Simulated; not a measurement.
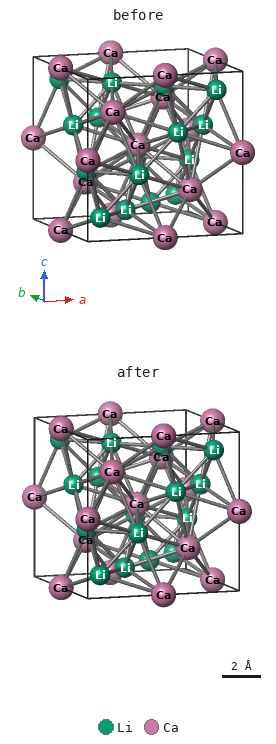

The structure of a crystal of Li$_{2}$Ca (set up in Fd-3m) before (top) and after (bottom) a relaxation, at one scale.

A ball-and-stick model of the conventional cell (4 times the calculation's cell), seen slightly off an axis. Lengths and directions refer to the drawn axes.

Method: DFT PBEsol, scalar-relativistic, plane waves, PAW. Settings: plane-wave cutoff 420 eV; k-point mesh 8 × 8 × 8; occupations gaussian; smearing width 0.1 eV; no spin polarisation; cell and atoms relaxed; force threshold 0.005 eV/Å; at most 80 steps.

What changed between the two?

Answer. The atoms keep their places relative to the cell (all moves are under 0.005 Å). The volume changes by −6.2 %, with a = b = c 8.856 → 8.671 Å (−2.1 %). Among the contacts that change: Ca–Ca 3.835 → 3.754 Å, Ca–Li 3.672 → 3.595 Å, Li–Li 3.131 → 3.065 Å. The space group stays Fd-3m (No. 227). The energy falls by 31.3 meV per cell of the calculation in 2 accepted moves (3 points after the start). All forces vanish by symmetry, so only the cell relaxes. The pressure goes from −0.92 to 0.02 GPa. The SCF was repeated once at an unchanged geometry on a basis and grid sized afresh for the cell, which shifted the energy by 0.2 meV per cell of the calculation at most.

Timing: the PBEsol cell relaxation behind this (6 atoms in its input) took 25 s of wall time on one thread of Arm Neoverse V1, with a peak memory of 0.44 GiB. Launch command: `dft run input.yaml --threads 1 --pin off --max-ram 2560MiB --backend cpu --events-out ev --progress --plain --runs-dir out`. The host was shared, and the program was a development build.
